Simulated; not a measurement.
**Geometry relaxation, with input and output: Ru (part 1 of 3)**

The run: geometry relaxation of Ru (P6₃/mmc, 4 atoms in the cell). Method and program: DFT LDA, scalar-relativistic, plane waves, PAW, no spin polarisation.

The structure was made by swapping elements on the sites of another compound; it need not be a known phase. It belongs to a series of runs on one base structure; here: Si -> Ru on all its sites, cell and atoms relaxed. Figures and captions count atoms from 1; the log counts them from 0 in places.

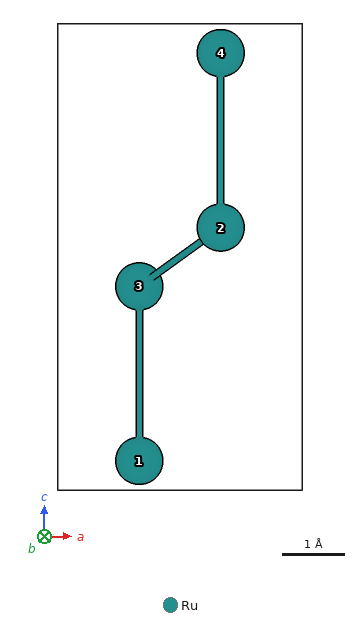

**Figure 1.** The structure as given in the input (ball-and-stick view of the cell of the calculation, along the b axis; atoms are numbered from 1 in the order of the input).

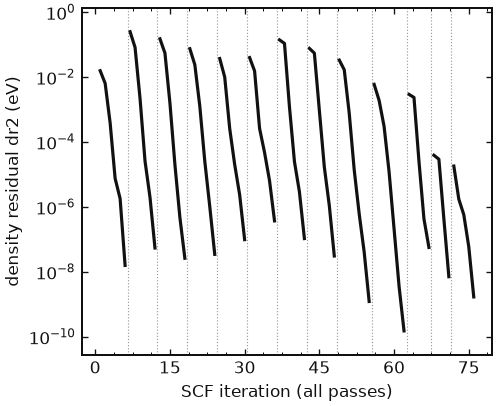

**Figure 2.** Convergence of the self-consistent field: density residual dr2 against the SCF iteration. The dotted lines part the SCF passes of the relaxation: geometry steps, rejected trials and re-solves on a re-selected basis. The 13 passes take 4 to 7 iterations each, 76 in all.

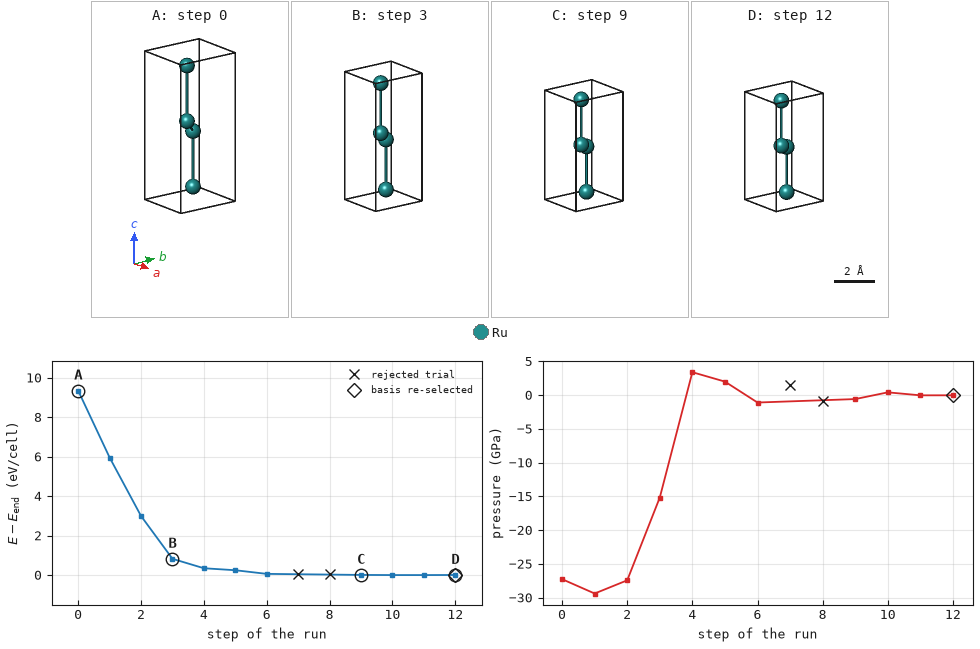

**Figure 3.** Frames of the relaxation (ball-and-stick view of the cell of the calculation, seen slightly off an axis) above the curves, on which the letters mark them (the first geometry is step 0 here and step 1 in the log).

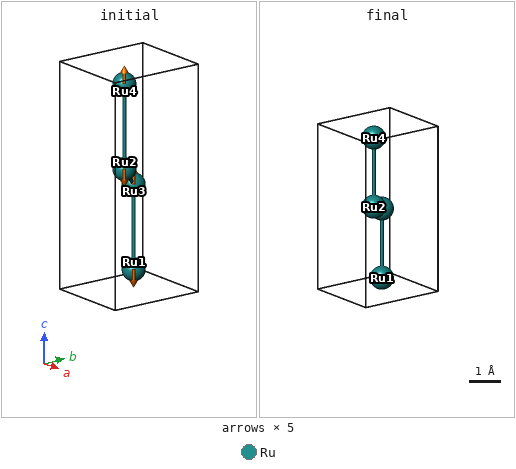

**Figure 4.** Before (left) and after (right) the relaxation, at one scale (ball-and-stick view of the cell of the calculation, seen slightly off an axis). The orange arrows give the displacements (without the part carried along by the change of the cell), magnified 5 times. Over 11 geometry steps the energy falls by 9.349 eV per cell of the calculation. Largest force component: 0.4 eV/Å at the start, 0.0046 eV/Å at the end. Pressure: −27.27 GPa at the start and −0.04 GPa at the end. The line search rejected the trial steps at points 7, 8 (counted from 0) and went back. The largest moves relative to the cell, 0.12 Å, are those of Ru1, Ru2, Ru3 and Ru4. The drawn cell changes as follows: a = b 4.566 → 3.963 Å (−13.2 %), c 7.554 → 5.481 Å (−27.4 %); the volume changes by −45.4 %. Distances before and after: Ru1–Ru3 2.825 → 2.294 Å, Ru1–Ru4 2.803 → 2.331 Å. Among the angles that change: Ru3–Ru1–Ru4 109.9° → 101.0°, Ru4–Ru1–Ru4 109.1° → 116.4°. The space group stays P6_3/mmc (No. 194). A last SCF at the same geometry on a re-selected plane-wave basis shifts the energy by +4.3 meV per cell of the calculation. (Atoms are counted from 1 in the order of the input.)

These pictures come from the run below.

Input file
```yaml
crystal:
  lattice:
    - [4.5664118572, 0.0, 0.0]
    - [-2.2832059287, 3.9546286725, 0.0]
    - [0.0, 0.0, 7.5536289108]
  atoms:
    - { symbol: Ru, position: [0.3333333333, 0.6666666667, 0.0630332895] }
    - { symbol: Ru, position: [0.6666666667, 0.3333333333, 0.5630332895] }
    - { symbol: Ru, position: [0.3333333333, 0.6666666667, 0.4369667105] }
    - { symbol: Ru, position: [0.6666666667, 0.3333333333, 0.9369667105] }
basis:
  ecutwfc: 420
kpoints:
  mp_grid: { grid: [6, 6, 4] }
hamiltonian:
  xc: lda
scf:
  occupations: { method: gaussian, width: 0.1 }
output:
  forces: true
  stress: true
  eigenvalues: true
relax:
  adjacent_minimum: "off"
  f_tol: 0.05
  max_steps: 60
  cell: { stress_tol: 0.5 }
```

Launched with:
```bash
dft run input.yaml --threads 1 --pin off --max-ram 2560MiB --backend cpu --events-out ev --progress --plain --runs-dir out
```

What the program printed
```
Engine: dft, x86_64-unknown-linux-gnu
Pseudopotentials: kind: paw
Pseudopotential: Ru, paw, valence charge 16, recommended cutoff 420 eV (normal), Ru.paw
Functional definition: SPW92
  exchange = slater_x
  correlation = pw_c
Crystal: 4 atoms, lattice volume = 136.407 Å³
Basis set: ecut = 420 eV, 2695 PW (Γ)
Bands: 39, of which v1, the nominal top of the filled ones, is band 32 counted from 1 (31 counted from 0)
Symmetry: 24 space group operations
Space group: P63/mmc (ITA 194), of the structure as read, at distance tolerance 5.1e-5 Å
k-points: 21 of 144
Non-local potential: Ru, projectors of the file, l = 0: 3, l = 1: 2, l = 2: 2, l = 3: 1
PAW form: soft (Blöchl's): semilocal exchange-correlation on the pseudo side does not see the compensation charge
PAW frozen core: Ru, regenerated for the run's functional, and the local potential with it (the file was generated under x = pbe(κ = 0.804, μ = 0.2195149727645171), c = pbe(β = 0.06672455060314922))
PAW one-centre angular grid: Ru, 590 points (default); XC on 64 Gauss nodes
Initial density: superposition of atomic densities (neutral atoms: chi_scale 0, normalization atom), corrected by the library's trained network
Initial wavefunctions: pseudopotential atomic-orbital guess
Functional: x = slater, c = lda
SCF iter   1: F=—  HF=-23018.449126 eV  |F-HF|=—  |Δ(HF+E_count)|=         —  Δρ=5.22e-3  dr2=1.56e-2  ethr=1.77e-3  ⟨swp⟩=4.5  Hψ=2570  notcnv=0
preconditioner: auto → LDOS  [metal: Δε(μ)=0.007 eV  Ē_g=2.372 eV  σ=0.100 eV  W_gap=0.04  n_scr=34 (ndim 8)  ℏωp=18.0 eV  f_vac=0.112  D(μ)=7.44/eV (n_scr^D=66)  β→1.0]
SCF iter   2: F=—  HF=-23018.453305 eV  |F-HF|=—  |Δ(HF+E_count)|=   4.18e-3  Δρ=2.18e-3  dr2=6.35e-3  ethr=2.43e-5  ⟨swp⟩=2.0  Hψ=1664  notcnv=0
SCF iter   3: F=—  HF=-23018.451799 eV  |F-HF|=—  |Δ(HF+E_count)|=   1.51e-3  Δρ=5.85e-4  dr2=3.82e-4  ethr=9.92e-6  ⟨swp⟩=2.7  Hψ=1523  notcnv=0
SCF iter   4: F=—  HF=-23018.451705 eV  |F-HF|=—  |Δ(HF+E_count)|=   9.42e-5  Δρ=8.58e-5  dr2=7.48e-6  ethr=5.96e-7  ⟨swp⟩=2.2  Hψ=1255  notcnv=0
SCF iter   5: F=—  HF=-23018.451704 eV  |F-HF|=—  |Δ(HF+E_count)|=   7.31e-7  Δρ=3.48e-5  dr2=1.79e-6  ethr=1.17e-8  ⟨swp⟩=2.0  Hψ=1400  notcnv=0
SCF iter   6: F=-23018.451704 eV  HF=-23018.451704 eV  |F-HF|=5.84e-9  |Δ(HF+E_count)|=   5.06e-7  Δρ=5.00e-6  dr2=1.56e-8  ethr=1.56e-10  ⟨swp⟩=5.9  Hψ=3896  notcnv=0
SCF 1 converged in 6 iterations: F = -23018.451704 eV  dr2 = 1.56e-8
  greatest PAW one-centre occupation: 1.000 electrons in one spin orbital (limit 2), on the Ru atom at site 3 (counted from 0), in its partial waves of l = 0
relax step   1: F+E_penalty+E_count = -23018.45170351 eV  Δ(F+E_penalty+E_count) = +0.000e0 eV  max|allowed force component| = 3.987e-1 eV/Å  Δτ_max = 0.0000 Å  P = -27.266 GPa  Ω = 136.407 Å³  (6 SCF iters, dr2 threshold 1.00e-7 eV, accepted)
Crystal: 4 atoms, lattice volume = 117.526 Å³
Basis set: ecut = 420 eV, 2311 PW (Γ)
Initial density: handed on by an earlier stage of this run
Initial wavefunctions: those handed on with the density
iter 1 solved again at ethr=3.67e-4 eV; its pass at ethr=3.10e-3 eV (dr2=2.35e-1 eV) is discarded
SCF iter   1: F=—  HF=-23021.898330 eV  |F-HF|=—  |Δ(HF+E_count)|=         —  Δρ=1.43e-2  dr2=2.49e-1  ethr=3.67e-4  ⟨swp⟩=1.0  Hψ=3591  notcnv=0
preconditioner: auto → LDOS  [metal: Δε(μ)=0.043 eV  Ē_g=2.870 eV  σ=0.100 eV  W_gap=0.23  n_scr=34 (ndim 8)  ℏωp=19.4 eV  f_vac=0.076  D(μ)=5.97/eV (n_scr^D=54)  β→1.0]
SCF iter   2: F=—  HF=-23021.861266 eV  |F-HF|=—  |Δ(HF+E_count)|=   3.71e-2  Δρ=9.09e-3  dr2=8.19e-2  ethr=3.67e-4  ⟨swp⟩=2.1  Hψ=1561  notcnv=0
SCF iter   3: F=—  HF=-23021.841756 eV  |F-HF|=—  |Δ(HF+E_count)|=   1.95e-2  Δρ=1.30e-3  dr2=2.19e-3  ethr=1.28e-4  ⟨swp⟩=3.0  Hψ=1699  notcnv=0  defer=9
SCF iter   4: F=—  HF=-23021.841345 eV  |F-HF|=—  |Δ(HF+E_count)|=   4.12e-4  Δρ=1.64e-4  dr2=2.58e-5  ethr=3.42e-6  ⟨swp⟩=2.0  Hψ=1143  notcnv=0  defer=9
SCF iter   5: F=—  HF=-23021.841347 eV  |F-HF|=—  |Δ(HF+E_count)|=   2.66e-6  Δρ=4.90e-5  dr2=1.96e-6  ethr=4.03e-8  ⟨swp⟩=2.1  Hψ=1450  notcnv=0  defer=9
SCF iter   6: F=-23021.841347 eV  HF=-23021.841347 eV  |F-HF|=5.25e-9  |Δ(HF+E_count)|=   5.21e-7  Δρ=7.34e-6  dr2=5.37e-8  ethr=6.25e-10  ⟨swp⟩=6.5  Hψ=3455  notcnv=0
SCF 2 converged in 6 iterations: F = -23021.841347 eV  dr2 = 5.37e-8
relax step   2: F+E_penalty+E_count = -23021.84134674 eV  Δ(F+E_penalty+E_count) = -3.390e0 eV  max|allowed force component| = 3.283e-1 eV/Å  Δτ_max = 0.0172 Å  P = -29.391 GPa  Ω = 117.526 Å³  energy of the carried Pulay correction = +8.469e-4 eV  (6 SCF iters, dr2 threshold 4.00e-7 eV, accepted)
Crystal: 4 atoms, lattice volume = 101.218 Å³
Basis set: ecut = 420 eV, 1967 PW (Γ)
iter 1 solved again at ethr=2.34e-4 eV; its pass at ethr=3.10e-3 eV (dr2=1.50e-1 eV) is discarded
SCF iter   1: F=—  HF=-23024.842319 eV  |F-HF|=—  |Δ(HF+E_count)|=         —  Δρ=1.30e-2  dr2=1.50e-1  ethr=2.34e-4  ⟨swp⟩=1.0  Hψ=3948  notcnv=0
preconditioner: auto → LDOS  [metal: Δε(μ)=0.043 eV  Ē_g=3.460 eV  σ=0.100 eV  W_gap=0.24  n_scr=22 (ndim 8)  ℏωp=20.9 eV  f_vac=0.044  D(μ)=4.72/eV (n_scr^D=36)  β→1.0]
SCF iter   2: F=—  HF=-23024.820852 eV  |F-HF|=—  |Δ(HF+E_count)|=   2.15e-2  Δρ=8.01e-3  dr2=5.47e-2  ethr=2.34e-4  ⟨swp⟩=2.0  Hψ=1552  notcnv=0
SCF iter   3: F=—  HF=-23024.806872 eV  |F-HF|=—  |Δ(HF+E_count)|=   1.40e-2  Δρ=1.22e-3  dr2=1.60e-3  ethr=8.55e-5  ⟨swp⟩=2.6  Hψ=1648  notcnv=0  defer=8
SCF iter   4: F=—  HF=-23024.806509 eV  |F-HF|=—  |Δ(HF+E_count)|=   3.62e-4  Δρ=1.50e-4  dr2=2.03e-5  ethr=2.49e-6  ⟨swp⟩=2.0  Hψ=1323  notcnv=0  defer=8
SCF iter   5: F=—  HF=-23024.806506 eV  |F-HF|=—  |Δ(HF+E_count)|=   3.30e-6  Δρ=2.99e-5  dr2=4.73e-7  ethr=3.17e-8  ⟨swp⟩=2.0  Hψ=1286  notcnv=0  defer=8
SCF iter   6: F=-23024.806506 eV  HF=-23024.806506 eV  |F-HF|=1.25e-8  |Δ(HF+E_count)|=   1.04e-7  Δρ=5.23e-6  dr2=2.59e-8  ethr=6.25e-10  ⟨swp⟩=6.1  Hψ=3362  notcnv=0
SCF 3 converged in 6 iterations: F = -23024.806506 eV  dr2 = 2.59e-8
relax step   3: F+E_penalty+E_count = -23024.80650581 eV  Δ(F+E_penalty+E_count) = -2.965e0 eV  max|allowed force component| = 8.698e-2 eV/Å  Δτ_max = 0.0132 Å  P = -27.436 GPa  Ω = 101.218 Å³  energy of the carried Pulay correction = +1.687e-3 eV  (6 SCF iters, dr2 threshold 4.00e-7 eV, accepted)
Crystal: 4 atoms, lattice volume = 85.553 Å³
Basis set: ecut = 420 eV, 1689 PW (Γ)
iter 1 solved again at ethr=1.16e-4 eV; its pass at ethr=3.10e-3 eV (dr2=7.42e-2 eV) is discarded
SCF iter   1: F=—  HF=-23026.992387 eV  |F-HF|=—  |Δ(HF+E_count)|=         —  Δρ=1.23e-2  dr2=7.44e-2  ethr=1.16e-4  ⟨swp⟩=1.0  Hψ=4150  notcnv=0
preconditioner: auto → LDOS  [metal: Δε(μ)=0.023 eV  Ē_g=4.269 eV  σ=0.100 eV  W_gap=0.13  n_scr=22 (ndim 8)  ℏωp=22.7 eV  f_vac=0.018  D(μ)=4.23/eV (n_scr^D=36)  β→1.0]
SCF iter   2: F=—  HF=-23026.983445 eV  |F-HF|=—  |Δ(HF+E_count)|=   8.94e-3  Δρ=5.67e-3  dr2=2.39e-2  ethr=1.16e-4  ⟨swp⟩=2.2  Hψ=1525  notcnv=0
SCF iter   3: F=—  HF=-23026.976766 eV  |F-HF|=—  |Δ(HF+E_count)|=   6.68e-3  Δρ=1.20e-3  dr2=1.26e-3  ethr=3.73e-5  ⟨swp⟩=2.0  Hψ=1532  notcnv=0
SCF iter   4: F=—  HF=-23026.976395 eV  |F-HF|=—  |Δ(HF+E_count)|=   3.71e-4  Δρ=1.79e-4  dr2=2.55e-5  ethr=1.97e-6  ⟨swp⟩=2.0  Hψ=1220  notcnv=0
SCF iter   5: F=—  HF=-23026.976384 eV  |F-HF|=—  |Δ(HF+E_count)|=   1.04e-5  Δρ=3.96e-5  dr2=1.02e-6  ethr=3.98e-8  ⟨swp⟩=2.0  Hψ=1431  notcnv=0
SCF iter   6: F=-23026.976384 eV  HF=-23026.976384 eV  |F-HF|=1.29e-8  |Δ(HF+E_count)|=   8.19e-8  Δρ=8.47e-6  dr2=3.42e-8  ethr=6.25e-10  ⟨swp⟩=5.5  Hψ=3464  notcnv=0
SCF 4 converged in 6 iterations: F = -23026.976384 eV  dr2 = 3.42e-8
relax step   4: F+E_penalty+E_count = -23026.97638434 eV  Δ(F+E_penalty+E_count) = -2.170e0 eV  max|allowed force component| = 9.000e-1 eV/Å  Δτ_max = 0.0353 Å  P = -15.177 GPa  Ω = 85.553 Å³  energy of the carried Pulay correction = +2.611e-3 eV  (6 SCF iters, dr2 threshold 4.00e-7 eV, accepted)
Crystal: 4 atoms, lattice volume = 75.524 Å³
Basis set: ecut = 420 eV, 1473 PW (Γ)
iter 1 solved again at ethr=5.81e-5 eV; its pass at ethr=3.10e-3 eV (dr2=3.72e-2 eV) is discarded
SCF iter   1: F=—  HF=-23027.461328 eV  |F-HF|=—  |Δ(HF+E_count)|=         —  Δρ=1.11e-2  dr2=3.70e-2  ethr=5.81e-5  ⟨swp⟩=1.1  Hψ=4178  notcnv=0
preconditioner: auto → Kerker (q_TF=auto, 2.654 Å⁻¹)  [metal: Δε(μ)=0.032 eV  Ē_g=4.911 eV  σ=0.100 eV  W_gap=0.18  n_scr=22 (ndim 8)  ℏωp=24.2 eV  f_vac=0.004  D(μ)=3.21/eV (n_scr^D=22)]
SCF iter   2: F=—  HF=-23027.455773 eV  |F-HF|=—  |Δ(HF+E_count)|=   5.55e-3  Δρ=5.84e-3  dr2=9.99e-3  ethr=5.78e-5  ⟨swp⟩=1.0  Hψ=820  notcnv=0
SCF iter   3: F=—  HF=-23027.454345 eV  |F-HF|=—  |Δ(HF+E_count)|=   1.43e-3  Δρ=7.54e-4  dr2=2.60e-4  ethr=1.56e-5  ⟨swp⟩=2.5  Hψ=1302  notcnv=0
SCF iter   4: F=—  HF=-23027.454311 eV  |F-HF|=—  |Δ(HF+E_count)|=   3.43e-5  Δρ=1.66e-4  dr2=2.02e-5  ethr=4.07e-7  ⟨swp⟩=1.8  Hψ=1079  notcnv=0
SCF iter   5: F=—  HF=-23027.454311 eV  |F-HF|=—  |Δ(HF+E_count)|=   4.86e-7  Δρ=5.26e-5  dr2=2.35e-6  ethr=3.15e-8  ⟨swp⟩=1.4  Hψ=839  notcnv=0
SCF iter   6: F=-23027.454311 eV  HF=-23027.454311 eV  |F-HF|=1.31e-8  |Δ(HF+E_count)|=   1.48e-7  Δρ=1.38e-5  dr2=9.71e-8  ethr=6.25e-10  ⟨swp⟩=5.4  Hψ=3492  notcnv=0
SCF 5 converged in 6 iterations: F = -23027.454311 eV  dr2 = 9.71e-8
relax step   5: F+E_penalty+E_count = -23027.45431138 eV  Δ(F+E_penalty+E_count) = -4.779e-1 eV  max|allowed force component| = 1.294e0 eV/Å  Δτ_max = 0.0854 Å  P = +3.379 GPa  Ω = 75.524 Å³  energy of the carried Pulay correction = +3.272e-3 eV  (6 SCF iters, dr2 threshold 4.00e-7 eV, accepted)
Crystal: 4 atoms, lattice volume = 75.856 Å³
Basis set: ecut = 420 eV, 1461 PW (Γ)
iter 1 solved again at ethr=6.12e-5 eV; its pass at ethr=3.10e-3 eV (dr2=3.92e-2 eV) is discarded
SCF iter   1: F=—  HF=-23027.568995 eV  |F-HF|=—  |Δ(HF+E_count)|=         —  Δρ=6.96e-3  dr2=3.96e-2  ethr=6.12e-5  ⟨swp⟩=1.1  Hψ=3464  notcnv=0
preconditioner: auto → Kerker (q_TF=auto, 2.652 Å⁻¹)  [metal: Δε(μ)=0.025 eV  Ē_g=4.899 eV  σ=0.100 eV  W_gap=0.14  n_scr=22 (ndim 8)  ℏωp=24.1 eV  f_vac=0.008  D(μ)=3.49/eV (n_scr^D=34)]
SCF iter   2: F=—  HF=-23027.559950 eV  |F-HF|=—  |Δ(HF+E_count)|=   9.05e-3  Δρ=4.08e-3  dr2=1.53e-2  ethr=6.12e-5  ⟨swp⟩=1.0  Hψ=819  notcnv=0
SCF iter   3: F=—  HF=-23027.555137 eV  |F-HF|=—  |Δ(HF+E_count)|=   4.81e-3  Δρ=7.05e-4  dr2=2.60e-4  ethr=2.39e-5  ⟨swp⟩=2.0  Hψ=1161  notcnv=0
SCF iter   4: F=—  HF=-23027.555101 eV  |F-HF|=—  |Δ(HF+E_count)|=   3.58e-5  Δρ=2.14e-4  dr2=4.70e-5  ethr=4.06e-7  ⟨swp⟩=2.1  Hψ=1355  notcnv=0
SCF iter   5: F=—  HF=-23027.555095 eV  |F-HF|=—  |Δ(HF+E_count)|=   6.45e-6  Δρ=7.92e-5  dr2=6.38e-6  ethr=7.34e-8  ⟨swp⟩=2.2  Hψ=1224  notcnv=0
SCF iter   6: F=-23027.555094 eV  HF=-23027.555094 eV  |F-HF|=5.39e-8  |Δ(HF+E_count)|=   3.98e-7  Δρ=2.29e-5  dr2=3.68e-7  ethr=6.25e-10  ⟨swp⟩=3.9  Hψ=3754  notcnv=0
SCF 6 converged in 6 iterations: F = -23027.555094 eV  dr2 = 3.68e-7
relax step   6: F+E_penalty+E_count = -23027.55509442 eV  Δ(F+E_penalty+E_count) = -1.008e-1 eV  max|allowed force component| = 7.852e-1 eV/Å  Δτ_max = 0.0437 Å  P = +1.986 GPa  Ω = 75.856 Å³  energy of the carried Pulay correction = +3.250e-3 eV  (6 SCF iters, dr2 threshold 4.00e-7 eV, accepted)
Crystal: 4 atoms, lattice volume = 75.911 Å³
Basis set: ecut = 420 eV, 1507 PW (Γ)
iter 1 solved again at ethr=2.17e-4 eV; its pass at ethr=3.10e-3 eV (dr2=1.39e-1 eV) is discarded
SCF iter   1: F=—  HF=-23027.788831 eV  |F-HF|=—  |Δ(HF+E_count)|=         —  Δρ=1.46e-2  dr2=1.39e-1  ethr=2.17e-4  ⟨swp⟩=1.0  Hψ=4254  notcnv=0
preconditioner: auto → LDOS  [metal: Δε(μ)=0.033 eV  Ē_g=4.859 eV  σ=0.100 eV  W_gap=0.19  n_scr=22 (ndim 8)  ℏωp=24.1 eV  f_vac=0.015  D(μ)=3.29/eV (n_scr^D=22)  β→1.0]
SCF iter   2: F=—  HF=-23027.781247 eV  |F-HF|=—  |Δ(HF+E_count)|=   7.58e-3  Δρ=1.02e-2  dr2=1.08e-1  ethr=2.17e-4  ⟨swp⟩=3.0  Hψ=1556  notcnv=0
SCF iter   3: F=—  HF=-23027.740104 eV  |F-HF|=—  |Δ(HF+E_count)|=   4.11e-2  Δρ=1.51e-3  dr2=1.20e-3  ethr=1.69e-4  ⟨swp⟩=2.0  Hψ=1396  notcnv=0  defer=1
SCF iter   4: F=—  HF=-23027.739656 eV  |F-HF|=—  |Δ(HF+E_count)|=   4.48e-4  Δρ=2.45e-4  dr2=2.48e-5  ethr=1.87e-6  ⟨swp⟩=2.0  Hψ=1516  notcnv=0  defer=1
SCF iter   5: F=—  HF=-23027.739653 eV  |F-HF|=—  |Δ(HF+E_count)|=   2.90e-6  Δρ=7.07e-5  dr2=2.89e-6  ethr=3.88e-8  ⟨swp⟩=2.8  Hψ=1542  notcnv=0  defer=1
SCF iter   6: F=-23027.739652 eV  HF=-23027.739652 eV  |F-HF|=2.98e-8  |Δ(HF+E_count)|=   3.82e-7  Δρ=1.65e-5  dr2=1.05e-7  ethr=6.25e-10  ⟨swp⟩=6.4  Hψ=3503  notcnv=0
SCF 7 converged in 6 iterations: F = -23027.739652 eV  dr2 = 1.05e-7
relax step   7: F+E_penalty+E_count = -23027.73965249 eV  Δ(F+E_penalty+E_count) = -1.846e-1 eV  max|allowed force component| = 7.176e-1 eV/Å  Δτ_max = 0.0860 Å  P = -1.111 GPa  Ω = 75.911 Å³  energy of the carried Pulay correction = +3.246e-3 eV  (6 SCF iters, dr2 threshold 4.00e-7 eV, accepted)
Crystal: 4 atoms, lattice volume = 73.547 Å³
Basis set: ecut = 420 eV, 1421 PW (Γ)
iter 1 solved again at ethr=1.18e-4 eV; its pass at ethr=3.10e-3 eV (dr2=7.57e-2 eV) is discarded
SCF iter   1: F=—  HF=-23027.752735 eV  |F-HF|=—  |Δ(HF+E_count)|=         —  Δρ=1.39e-2  dr2=7.61e-2  ethr=1.18e-4  ⟨swp⟩=1.9  Hψ=4304  notcnv=0
preconditioner: auto → LDOS  [metal: Δε(μ)=0.026 eV  Ē_g=4.929 eV  σ=0.100 eV  W_gap=0.15  n_scr=22 (ndim 8)  ℏωp=24.5 eV  f_vac=0.019  D(μ)=4.33/eV (n_scr^D=40)  β→1.0]
SCF iter   2: F=—  HF=-23027.747241 eV  |F-HF|=—  |Δ(HF+E_count)|=   5.49e-3  Δρ=7.93e-3  dr2=5.44e-2  ethr=1.18e-4  ⟨swp⟩=2.0  Hψ=1539  notcnv=0
SCF iter   3: F=—  HF=-23027.726637 eV  |F-HF|=—  |Δ(HF+E_count)|=   2.06e-2  Δρ=1.31e-3  dr2=9.46e-4  ethr=8.51e-5  ⟨swp⟩=2.1  Hψ=1397  notcnv=0
SCF iter   4: F=—  HF=-23027.726322 eV  |F-HF|=—  |Δ(HF+E_count)|=   3.15e-4  Δρ=1.95e-4  dr2=1.68e-5  ethr=1.48e-6  ⟨swp⟩=2.0  Hψ=1471  notcnv=0
SCF iter   5: F=—  HF=-23027.726323 eV  |F-HF|=—  |Δ(HF+E_count)|=   1.65e-6  Δρ=5.51e-5  dr2=1.09e-6  ethr=2.63e-8  ⟨swp⟩=2.0  Hψ=1441  notcnv=0
SCF iter   6: F=-23027.726323 eV  HF=-23027.726323 eV  |F-HF|=8.42e-9  |Δ(HF+E_count)|=   6.01e-8  Δρ=9.43e-6  dr2=3.05e-8  ethr=6.25e-10  ⟨swp⟩=5.7  Hψ=3484  notcnv=0
SCF 8 converged in 6 iterations: F = -23027.726323 eV  dr2 = 3.05e-8
```

Run time: the LDA cell relaxation behind this (4 atoms in its input) took 2.1 min of wall time on one thread of Intel Xeon at 2.5 GHz (Skylake/Cascade Lake), with a peak memory of 0.42 GiB. The host was shared, and the program was a development build.
